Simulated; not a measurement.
# TiO$_{2}$: what the fields show

Input file:

```
crystal:
  lattice:
    - [4.527314821, 0.0, 0.0]
    - [0.0, 4.527314821, 0.0]
    - [0.0, 0.0, 2.8897670966]
  atoms:
    - { symbol: Ti, position: [0.0, 0.0, 0.0117733187] }
    - { symbol: Ti, position: [0.5, 0.5, 0.5117733187] }
    - { symbol: O, position: [0.3050970583, 0.3050970583, -0.017612146] }
    - { symbol: O, position: [0.1949029417, 0.8050970583, 0.482387854] }
    - { symbol: O, position: [0.6949029417, 0.6949029417, -0.017612146] }
    - { symbol: O, position: [0.8050970583, 0.1949029417, 0.482387854] }
basis:
  ecutwfc: 520.0
kpoints:
  mp_grid: { grid: [6, 6, 10] }
hamiltonian:
  xc: pbe
  pseudopotentials: { kind: paw, paw: { folder: soft_1 } }
scf:
  occupations: { method: gaussian, width: 0.05 }
output:
  forces: true
  stress: true
  eigenvalues: true
  write_density: true
  write_potential: true
  elf: true
  volumetric_format: npy
```

Launched as:

```sh
dft run input.yaml --threads 4 --pin off --max-ram 8192MiB --backend cpu --events-out ev --progress --plain --runs-dir out
```

Below, planes, directions and counts refer to the conventional cell (a = 4.53 Å, b = 4.53 Å, c = 2.89 Å, α = 90.00°, β = 90.00°, γ = 90.00°).

Space group P4₂nm; a point of a scan over the structure, not its minimum; changed on purpose from its base cell (mode 1 frozen in at -0.052 Å, equal normal strain along x, y and z -0.0250); not relaxed (largest force 0.6 eV/Å); computed pressure about 22 GPa in this cell; computed without spin polarisation; PAW files of the earlier set (soft_1).

Method: DFT PBE, scalar-relativistic, plane waves, PAW.

Core electrons are frozen (PAW), and the valence fields are smoothed inside the atomic spheres.

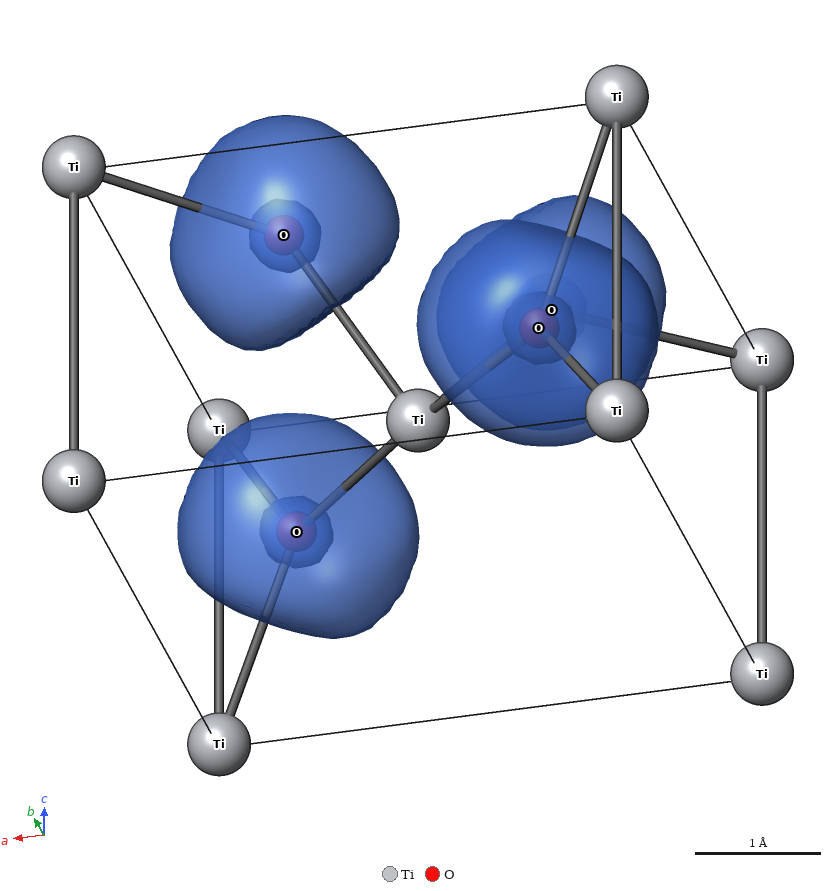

Figure 1. Isosurface of the electron localisation function at 0.6 (blue), seen at an oblique angle. Only the valence region is drawn (cores and ρ < 0.01 e/Å³ removed). Sticks mark near contacts.

**Describe the localisation domains.**

The surface consists of four regions wrapped around O (the valence shell of each), counted in one cell of 6 atoms. Regions shared between cells count once. Profiles from the grid: Ti–O (1.85 Å): the ELF peaks at about 0.80 in the valence shell of O, 0.6 Å from its nucleus, and drops to about 0.20 between the two atoms; no localised pair shows between them. Ti–Ti (2.89 Å): the ELF is about 0.10 at the midpoint; no shared electron pair shows on this line.

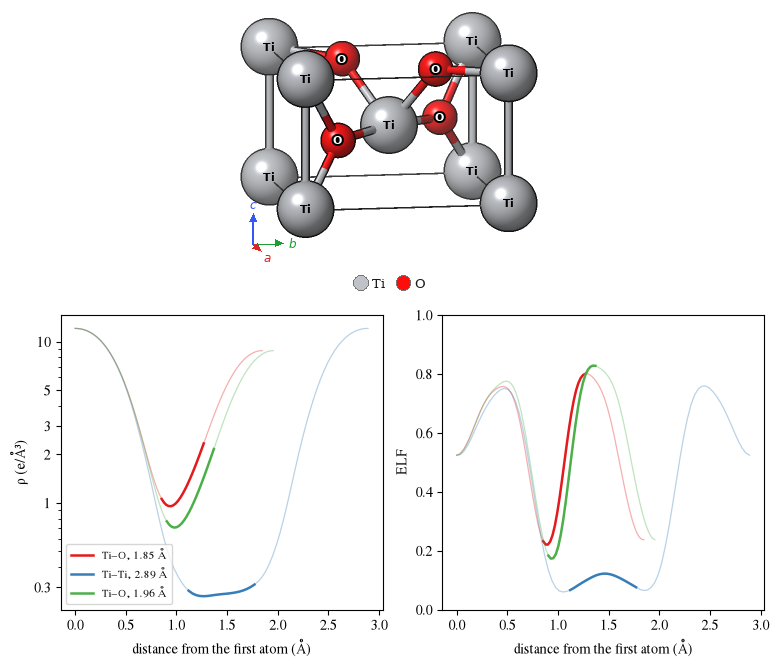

Figure 2. Valence charge density (pseudo) and electron localisation function along straight lines between neighbouring atoms. Thin, pale parts lie inside the atomic spheres. The structure is drawn too.

**Compare the contacts.**

Ti–O (1.85 Å): ρ is about 0.96 e/Å³ halfway; the ELF peaks at about 0.80 in the valence shell of O, 0.6 Å from its nucleus, and drops to about 0.20 between the two atoms: no shared electron pair shows on this line.
Ti–Ti (2.89 Å): ρ at the midpoint is about 0.27 e/Å³; the ELF is about 0.10 at the midpoint: no shared electron pair shows on this line.
Ti–O (1.96 Å): ρ is about 0.7 e/Å³ halfway; the ELF peaks at about 0.85 in the valence shell of O, 0.6 Å from its nucleus, and is about 0.20 at the midpoint (no shared electron pair shows on this line).

**Metal or insulator at this level of theory?**

It is gapped, with a Kohn–Sham gap of 2.2 eV on the k-point mesh, an upper bound to the gap of this method.

The PBE single point behind this (6 atoms in its input) needed 4.5 s of wall time on 4 threads of Arm Neoverse V2, with a peak memory of 0.42 GiB. The host was shared with other jobs. The program was a development build.
